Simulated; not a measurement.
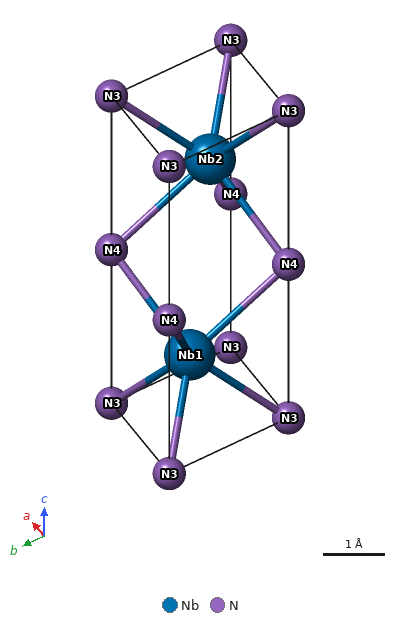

Fig. 1: The input geometry (ball-and-stick view of the cell of the calculation, seen at an oblique angle; atoms are numbered from 1 in the order of the input). Near neighbours in the crystal (not all of them lie inside the picture): Nb has 6 N at 2.20 Å and 6 Nb at 2.97 Å; N has 6 Nb at 2.20 Å.

## Band-structure calculation of NbN (part 1 of 2)

- system: NbN (P6₃/mmc, 4 atoms in the cell)
- method: DFT, PBE, PAW with the program's default frozen-core files, scalar-relativistic, no spin polarisation

The structure derives from an entry of the Crystallography Open Database. It belongs to a series of runs on one base structure; here: PAW files in place of LAPW. Figures and captions count atoms from 1; the log counts them from 0 in places.

The program's output
```
Nb: output.efg is read without spin–orbit coupling, which moves field gradients at and beside such atoms by some per cent and up to a factor of two; PAW files take it under magnetization.noncollinear and magnetization.spin_orbit
Engine: dft, aarch64-unknown-linux-gnu
Pseudopotentials: kind: paw
Pseudopotential: Nb, paw, valence charge 13, recommended cutoff 420 eV (normal), Nb.paw
Pseudopotential: N, paw, valence charge 5, recommended cutoff 420 eV (normal), N.paw
Functional definition: PBE
  parameter kappa = 0.804
  parameter beta = 0.06672455060314922
  exchange = pbe_x(kappa = kappa, mu = beta*pi^2/3)
  correlation = pbe_c(beta = beta)
Crystal: 4 atoms, lattice volume = 42.220 Å³
Basis set: ecut = 420 eV, 823 PW (Γ), exchange–correlation on 40×40×80 points (8 copies of the dense FFT grid, shifted against one another)
Bands: 22, of which v1, the nominal top of the filled ones, is band 18 counted from 1 (17 counted from 0)
Symmetry: 24 space group operations
Space group: P63/mmc (ITA 194), of the structure as read, at distance tolerance 3.5e-5 Å
k-points: 96 of 1372
Non-local potential: Nb, projectors of the file, l = 0: 3, l = 1: 2, l = 2: 2, l = 3: 1
Non-local potential: N, projectors of the file, l = 0: 2, l = 1: 2, l = 2: 1
PAW form: soft (Blöchl's): semilocal exchange-correlation on the pseudo side does not see the compensation charge
PAW one-centre angular grid: Nb, 590 points (default); XC on 64 Gauss nodes
PAW one-centre angular grid: N, 110 points (default); XC on 64 Gauss nodes
Initial density: superposition of atomic densities (neutral atoms: chi_scale 0, normalization atom), corrected by the library's trained network
Initial wavefunctions: pseudopotential atomic-orbital guess
Functional: x = pbe(κ = 0.804, μ = 0.2195149727645171), c = pbe(β = 0.06672455060314922)
SCF iter   1: F=—  HF=-9877.033622 eV  |F-HF|=—  |Δ(HF+E_count)|=         —  Δρ=1.14e-2  dr2=2.28e-2  ethr=1.77e-3  ⟨swp⟩=5.8  Hψ=9580  notcnv=0
preconditioner: auto → Kerker (q_TF=auto, 2.657 Å⁻¹)  [metal: Δε(μ)=0.098 eV  Ē_g=9.106 eV  σ=0.050 eV  W_gap=0.42  n_scr=10 (ndim 8)  ℏωp=25.6 eV  f_vac=0.000  D(μ)=0.66/eV (n_scr^D=2)]
SCF iter   2: F=—  HF=-9877.033873 eV  |F-HF|=—  |Δ(HF+E_count)|=   2.52e-4  Δρ=6.72e-3  dr2=8.46e-3  ethr=6.34e-5  ⟨swp⟩=1.1  Hψ=2890  notcnv=0
SCF iter   3: F=—  HF=-9877.034278 eV  |F-HF|=—  |Δ(HF+E_count)|=   4.05e-4  Δρ=1.33e-3  dr2=8.38e-4  ethr=2.35e-5  ⟨swp⟩=2.3  Hψ=3056  notcnv=0
SCF iter   4: F=—  HF=-9877.034123 eV  |F-HF|=—  |Δ(HF+E_count)|=   1.55e-4  Δρ=4.53e-4  dr2=5.44e-5  ethr=2.33e-6  ⟨swp⟩=2.0  Hψ=2898  notcnv=0
SCF iter   5: F=—  HF=-9877.034155 eV  |F-HF|=—  |Δ(HF+E_count)|=   3.17e-5  Δρ=6.65e-5  dr2=9.94e-7  ethr=1.51e-7  ⟨swp⟩=2.7  Hψ=3546  notcnv=0
SCF iter   6: F=-9877.034155 eV  HF=-9877.034155 eV  |F-HF|=5.50e-9  |Δ(HF+E_count)|=   3.12e-7  Δρ=1.27e-5  dr2=5.38e-8  ethr=2.78e-10  ⟨swp⟩=9.1  Hψ=14401  notcnv=0
SCF 1 converged in 6 iterations: F = -9877.034155 eV  dr2 = 5.38e-8
  greatest PAW one-centre occupation: 0.998 electrons in one spin orbital (limit 2), on the Nb atom at site 1 (counted from 0), in its partial waves of l = 0
```

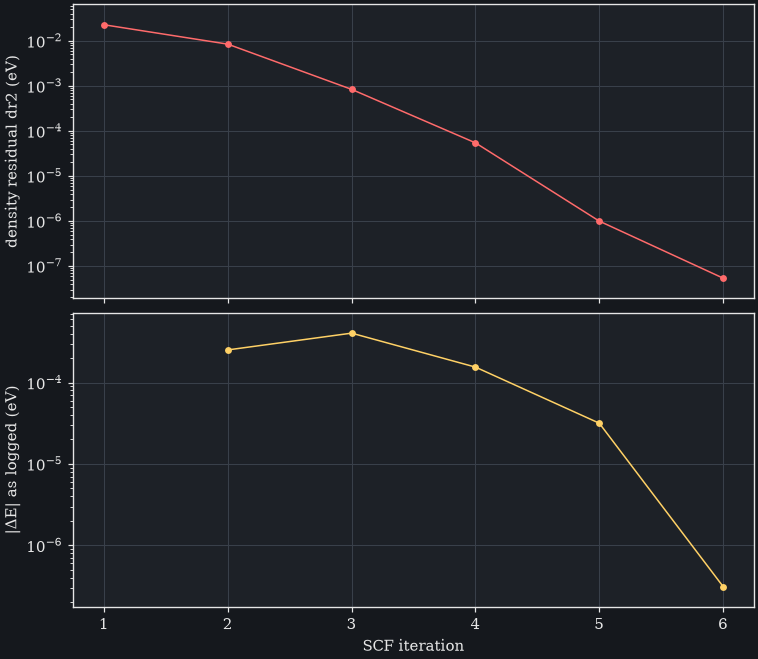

Fig. 2: Convergence of the self-consistent field: density residual dr2 and size of the energy change against the SCF iteration. The residual falls at every step.

```
NSCF: frozen V_eff on 113 k-points
SCF converged after 6 iterations
Free energy (F): -9877.034155 eV
Harris-Foulkes:  -9877.034155 eV  (|F-HF|=5.50e-9)
Internal energy: -9877.028395 eV  (E = F + TS)
E sigma→0 (E₀):  -9877.031275 eV
Entropy (-TS):   -0.005760 eV (-1.440 meV/atom)
Fermi energy:    20.337770 eV
--- Per-component energies (eV) ---
  E_band       = -18.587369
  E_kinetic    = 1058.007346
  E_local      = -1439.729932  (includes V_loc(G=0)·N_el)
  E_nonlocal   = 326.691602
  E_hartree    = 435.866537
  E_xc         = -474.986849
  E_vxc        = -583.902721  (∫ρ·V_xc dr)
  E_paw        = -6400.068163  (= ΣΔE_a)
  E_vpaw       = -251.385391  (= ΣTr[D̂ρ^β])
  E_aug_tail   = 0.000205  (compensation charges beyond the density's cutoff)
  E_ewald      = -3382.809140
  E_smearing   = -0.005760  (= −TS)
  E_closure    = 0.000000  (closes the sum)
  Σ components = -9877.034155   (vs F -9877.034155, Δ=0.00e0)
--- Forces (eV/Å), atoms counted from 1 ---
  atom   1  Nb     0.00000000     0.00000000    -0.00000000
  atom   2  Nb    -0.00000000    -0.00000000     0.00000000
  atom   3  N      0.00000000    -0.00000000     0.00000000
  atom   4  N      0.00000000    -0.00000000    -0.00000000
  max |Σ_I F_I| component: 9.20e-31 eV/Å
--- Stress (GPa, compression-positive) ---
        5.397164       0.000000       0.000000
        0.000000       5.397164       0.000000
        0.000000       0.000000       5.403118
  P = ⅓ Tr σ = 5.3991 GPa (53.991 kbar)
--- PAW observables at the nuclei: V_zz in 10²¹ V/m², potentials from the cell's mean, atoms counted from 1 ---
  atom   1  Nb V_zz =    +3.825977   η = 0.0000   by run symmetry: allowed
            electrostatic potential = -6145.623739 V   contact ρ = 540903.696856 e/Å³
  atom   2  Nb V_zz =    +3.825977   η = 0.0000   by run symmetry: allowed
            electrostatic potential = -6145.623739 V   contact ρ = 540903.696856 e/Å³
  atom   3  N  V_zz =    -0.785505   η = 0.0000   by run symmetry: allowed
            electrostatic potential = -526.163941 V   contact ρ = 1414.228303 e/Å³
  atom   4  N  V_zz =    -0.785505   η = 0.0000   by run symmetry: allowed
            electrostatic potential = -526.163941 V   contact ρ = 1414.228303 e/Å³
--- Band table (eV; the first three rows and the last of 96) ---
  k-point 0: bands = ["-35.7279", "-35.6471", "-12.4553", "-11.6263", "-11.2543", "-11.2543", "-11.2169", "-11.2169", "2.8743", "5.3950", "11.4954", "15.0950", "15.0950", "16.2015", "16.2015", "17.4166", "17.5500", "19.2487", "19.2487", "20.6485", "20.6485", "20.9452"]
  k-point 1: bands = ["-35.7239", "-35.6511", "-12.4170", "-11.6705", "-11.2525", "-11.2525", "-11.2187", "-11.2187", "2.9794", "5.2327", "11.7143", "15.1159", "15.1159", "16.0807", "16.0807", "16.3940", "18.4701", "19.4757", "19.4757", "20.7626", "20.7626", "20.9126"]
  k-point 2: bands = ["-35.7128", "-35.6624", "-12.3083", "-11.7923", "-11.2473", "-11.2473", "-11.2239", "-11.2239", "3.2797", "4.8140", "12.3094", "15.1869", "15.1869", "15.2695", "15.8137", "15.8137", "19.3122", "20.0369", "20.0369", "20.7852", "21.0312", "21.0312"]
  k-point 95: bands = ["-35.5212", "-35.5197", "-12.1532", "-12.1173", "-11.9828", "-11.9541", "-11.6539", "-11.6430", "4.6333", "4.7916", "12.4176", "12.4713", "14.0406", "14.4006", "15.2351", "15.3656", "19.4964", "19.6736", "22.0916", "22.1325", "23.6505", "23.7903"]
--- Löwdin populations: 4 sites ---
  site symbol       q [e]
     0     Nb     12.3380
     1     Nb     12.3380
     2      N      5.5922
     3      N      5.5922
  spilling = 0.003880 (of n_electrons = 36.000000)
--- Bader charges: 4 sites ---
  site symbol  charge [e]  shift [e]
     0     Nb      1.6016     0.0009
     1     Nb      1.6016     0.0009
     2      N     -1.6016     0.0009
     3      N     -1.6016     0.0009
  estimated error of the sums over rays = 6.6e-4 e
```

File dos.tsv
```
# E-E_F[eV]	g_bin_mean(E)[states/eV]	N(E)
# format = dft-dos/2
# fermi_ev = 20.337770
# fermi_mp_grid = 14 14 7
# fermi_mp_shift = 0 0 0
# tetrahedron_fermi_ev = 20.298338
# g_bin_mean(E): the states in a bin one row spacing wide, centred on E, divided by that spacing. States that the method places at a single energy (under output.dos.method: tetrahedron, those of a tetrahedron whose four corners have one energy) are counted whole in the row whose bin holds that energy (on the edge of two bins, in the lower row). The sum of g_bin_mean over a run of rows, times the row spacing, is the number of states from half a spacing under the first of them to half a spacing over the last (a plain sum, not the trapezoid rule).
-14.000000	0.000000e0	2.000000e1
-13.800000	0.000000e0	2.000000e1
-13.600000	0.000000e0	2.000000e1
-13.400000	0.000000e0	2.000000e1
-13.200000	0.000000e0	2.000000e1
-13.000000	0.000000e0	2.000000e1
-12.800000	0.000000e0	2.000000e1
-12.600000	0.000000e0	2.000000e1
-12.400000	0.000000e0	2.000000e1
-12.200000	0.000000e0	2.000000e1
-12.000000	0.000000e0	2.000000e1
-11.800000	0.000000e0	2.000000e1
-11.600000	0.000000e0	2.000000e1
-11.400000	0.000000e0	2.000000e1
-11.200000	0.000000e0	2.000000e1
-11.000000	0.000000e0	2.000000e1
-10.800000	0.000000e0	2.000000e1
-10.600000	0.000000e0	2.000000e1
-10.400000	0.000000e0	2.000000e1
-10.200000	0.000000e0	2.000000e1
-10.000000	0.000000e0	2.000000e1
-9.800000	0.000000e0	2.000000e1
-9.600000	0.000000e0	2.000000e1
-9.400000	0.000000e0	2.000000e1
-9.200000	0.000000e0	2.000000e1
-9.000000	0.000000e0	2.000000e1
-8.800000	1.114480e-2	2.000006e1
-8.600000	1.034235e-1	2.000861e1
-8.400000	4.047826e-1	2.005675e1
-8.200000	6.508726e-1	2.016209e1
-8.000000	1.031525e0	2.032187e1
-7.800000	2.240111e0	2.062741e1
-7.600000	2.534473e0	2.114487e1
-7.400000	1.976105e0	2.159801e1
-7.200000	2.681268e0	2.200128e1
-7.000000	3.349631e0	2.265721e1
-6.800000	4.426710e0	2.328441e1
-6.600000	4.431847e0	2.439728e1
-6.400000	2.410291e0	2.503308e1
-6.200000	2.759029e0	2.547831e1
-6.000000	4.042443e0	2.621944e1
-5.800000	2.360627e0	2.689566e1
-5.600000	1.411507e0	2.723070e1
-5.400000	2.207500e0	2.750498e1
-5.200000	3.389121e0	2.816367e1
-5.000000	3.415924e0	2.878256e1
-4.800000	5.070454e0	2.974409e1
-4.600000	3.332567e0	3.055779e1
-4.400000	2.455268e0	3.112214e1
-4.200000	1.409240e0	3.150501e1
-4.000000	8.805048e-1	3.171594e1
-3.800000	6.453771e-1	3.186859e1
-3.600000	2.633097e-1	3.195622e1
-3.400000	2.852223e-1	3.200453e1
-3.200000	4.628843e-1	3.207536e1
-3.000000	8.217799e-1	3.220429e1
-2.800000	9.405441e-1	3.238461e1
-2.600000	1.057004e0	3.258423e1
-2.400000	1.099324e0	3.280218e1
-2.200000	1.143352e0	3.302328e1
-2.000000	1.443246e0	3.327768e1
-1.800000	1.275033e0	3.356090e1
-1.600000	1.142374e0	3.378839e1
-1.400000	1.639607e0	3.407155e1
-1.200000	1.934336e0	3.444273e1
-1.000000	1.590435e0	3.479499e1
-0.800000	1.338876e0	3.508259e1
-0.600000	1.303626e0	3.534219e1
-0.400000	1.325941e0	3.561169e1
-0.200000	1.057020e0	3.585755e1
0.000000	7.350306e-1	3.602955e1
0.200000	5.715720e-1	3.615869e1
0.400000	5.594865e-1	3.627768e1
0.600000	5.113696e-1	3.637440e1
0.800000	1.022087e0	3.649586e1
1.000000	1.554479e0	3.677410e1
1.200000	2.110513e0	3.714059e1
1.400000	2.622338e0	3.762565e1
1.600000	3.041759e0	3.817260e1
1.800000	4.330848e0	3.890726e1
2.000000	3.959989e0	3.976671e1
2.200000	3.494303e0	4.050617e1
2.400000	3.653248e0	4.122658e1
2.600000	2.852795e0	4.187995e1
```

Time and hardware: a run of the calculation behind this (4 atoms in its input) took 29 s on one thread of Arm Neoverse V1, with a peak memory of 0.39 GiB. The command was `dft run input.yaml --threads 1 --pin off --max-ram 4096MiB --backend cpu --events-out ev --progress --plain --runs-dir out`. The host was shared, so the time is rough. The program was a development build.
